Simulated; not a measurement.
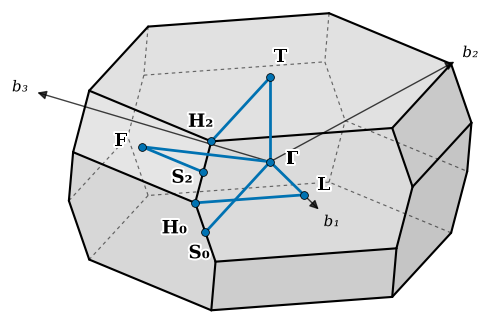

For MgCl2, the geometry relaxed with DFT, PBE-D4, plane waves, PAW: the first Brillouin zone and its special points. Symmetry computed with spglib at a tolerance of 0.002 Å; standard conventional cell.

Space group No. 166, R-3m, hexagonal axes; a = 3.635 Å, b = 3.635 Å, c = 17.752 Å, α = 90.00°, β = 90.00°, γ = 120.00°.

Labels and path follow the convention of Hinuma et al. (2017), as computed by seekpath; the arrows show the directions of the reciprocal primitive vectors b₁, b₂, b₃, in which coordinates are given; lengths include the factor 2π.

Q: List the special points with their coordinates and distances from Γ.

A:
| point | k₁ | k₂ | k₃ | length of k (1/Å) |
| --- | --- | --- | --- | --- |
| Γ | 0 | 0 | 0 | 0.000 |
| T | 1/2 | 1/2 | 1/2 | 0.531 |
| L | 1/2 | 0 | 0 | 1.013 |
| F | 1/2 | 0 | 1/2 | 1.059 |
| S₀ | 0.344 | −0.344 | 0 | 1.189 |
| S₂ | 0.656 | 0 | 0.344 | 1.189 |
| H₀ | 1/2 | −0.188 | 0.188 | 1.203 |
| H₂ | 0.812 | 0.188 | 1/2 | 1.203 |

Q: What is the zone's volume?

A: (2π)³ over the primitive cell's volume of 67.72 Å³: 3.66 Å⁻³.

Cost: the PBE-D4 relaxation behind this (3 atoms in its input) took 7.6 s on 2 threads of Arm Neoverse V1. Launch command: `dft run input.yaml --threads 2 --pin off --max-ram 2211MiB --backend cpu --events-out ev --progress --plain --runs-dir out`. The host was shared with other jobs. The program was a development build.
